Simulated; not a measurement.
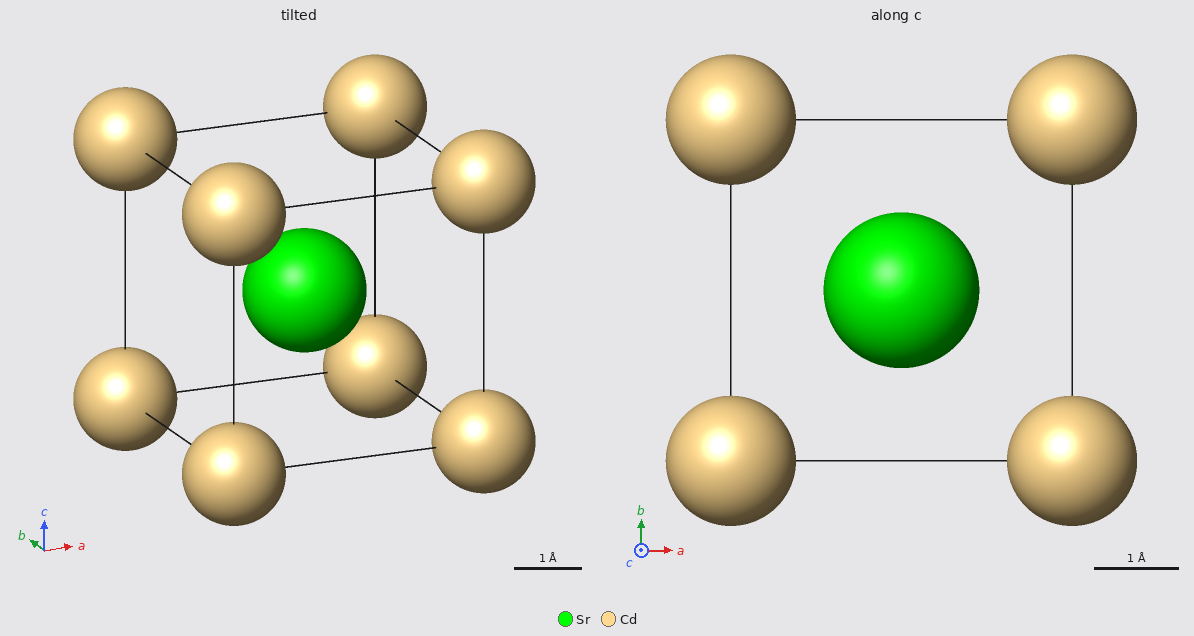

This spheres-only model is shown slightly off an axis and along the c axis. The wireframe shows the conventional unit cell.

Question: Read off the composition.

Answer: SrCd. The cell holds 1 Sr, 1 Cd, counting shared atoms by their share.

Question: Which Bravais lattice does it have?

Answer: Primitive cubic.

Question: Which space group does it belong to?

Answer: Pm-3m (No. 221), with Sr on 1b and Cd on 1a.

Question: Name the structure type.

Answer: Caesium chloride (CsCl, B2) type.

It derives from a structure as deposited in the Crystallography Open Database. The cell was then strained or its atoms displaced on purpose. An electronic-structure calculation with the program was run on it.

The PBE single point behind this (2 atoms in its input) needed 8.4 s of wall time on one thread (processor not recorded). The program was a development build.
